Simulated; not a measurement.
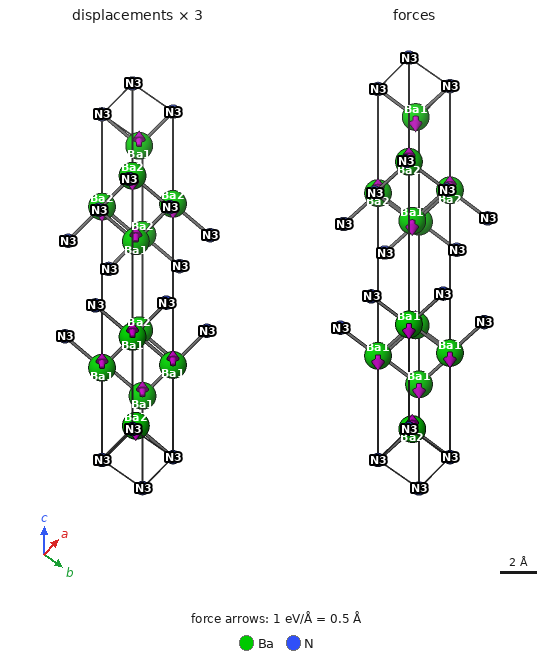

Left: a symmetric starting cell of Ba₂N, with purple arrows for the displacements applied to it (without the part that the change of the cell carries along). Right: the displaced structure with the computed forces. Besides, the cell is strained by +7.4 % along c and +1.4 % across it (volume +10.3 %). The picture is a ball-and-stick view of the conventional cell (3 times the calculation's cell), seen from a free direction. Lengths and directions refer to the drawn axes.

The calculation used DFT PBE, scalar-relativistic, plane waves, PAW. (plane-wave cutoff 420 eV; k-point mesh 12 × 12 × 12; occupations gaussian; smearing width 0.1 eV; no spin polarisation)

Question: Describe the distortion and the response.

Answer: The Ba atoms are displaced by 0.33 Å relative to the cell: Ba1 0.33 Å along +c. No relaxation follows. The starting cell wasn't computed here and needn't be at equilibrium, so the pressure needn't be due to the change alone. Among the bonded contacts that change: Ba–N 2.731 → 2.647 Å. The space group stays R-3m (No. 166). The pressure is 3.9 GPa (not all of it need come from the change, since the unchanged cell can be under pressure at this level too). The principal stresses (compression positive) are 5.0 GPa along c and 3.4 GPa across it. The largest forces, 2 eV/Å, act on Ba1 and Ba2; on Ba2 it points along +c. The forces point straight back along the displacements (cosine −1.00).

The PBE single point behind this (3 atoms in its input) took 20 s on one thread (processor not recorded). The program was a development build.
